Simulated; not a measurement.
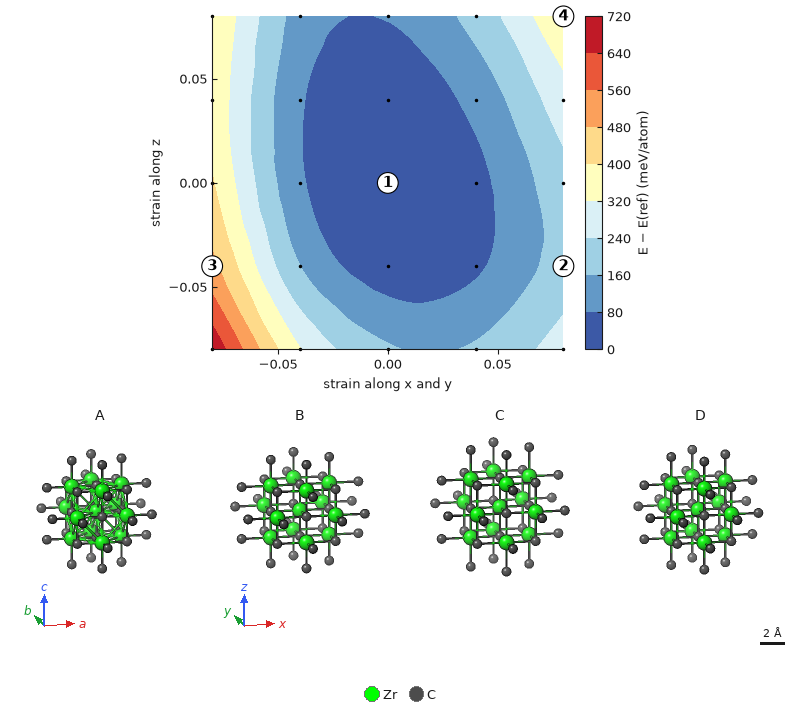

A crystal of ZrC (Fm-3m): the cell is strained equally along x and y and separately along z, with the atoms kept at their fractional coordinates. x, y and z are the Cartesian axes of the input. The map is interpolated between the computed points (dots). The frames are shuffled; each belongs to one numbered point. A ball-and-stick model of the conventional cell (4 times the calculation's cell), seen slightly off an axis. Lengths and directions refer to the drawn axes.

Level of theory: DFT PBE, scalar-relativistic, plane waves, PAW. (plane-wave cutoff 420 eV; k-point mesh 18 × 18 × 18; occupations gaussian; smearing width 0.15 eV; no spin polarisation). Energies (free energies at the smearing named) are counted from the cell as listed in its source, which wasn't relaxed.

Which frame belongs to which numbered point?

Point 1 is frame D, at (0.000, 0.000) and 0 meV/atom; 2 is frame B, at (0.080, −0.040) and 199 meV/atom; 3 is frame A, at (−0.080, −0.040) and 504 meV/atom; 4 is frame C, at (0.080, 0.080) and 393 meV/atom. In pairs of (strain along x and y; strain along z): the lowest computed point lies at (0.000, 0.000) (0 meV/atom), the highest at (−0.080, −0.080) (701 meV/atom). The valley is tilted: raising the in-plane strain is made harder by raising the strain along z. Over the ranges scanned the energy rises more along the first axis, the in-plane strain. The pressure runs from −31.5 GPa at (0.080, 0.080) to 94.4 GPa at (−0.080, −0.080).

Cost: 24 of the runs behind this (PBE single point; inputs of 2 atoms) took 2.6 to 9.2 s of wall time each (median 6.7 s), on one thread of Arm Neoverse V2. Launch command: `dft run input.yaml --threads 1 --pin off --max-ram 2560MiB --backend cpu --events-out ev --progress --plain --runs-dir out`. The hosts were shared with other jobs. The program was a development build.
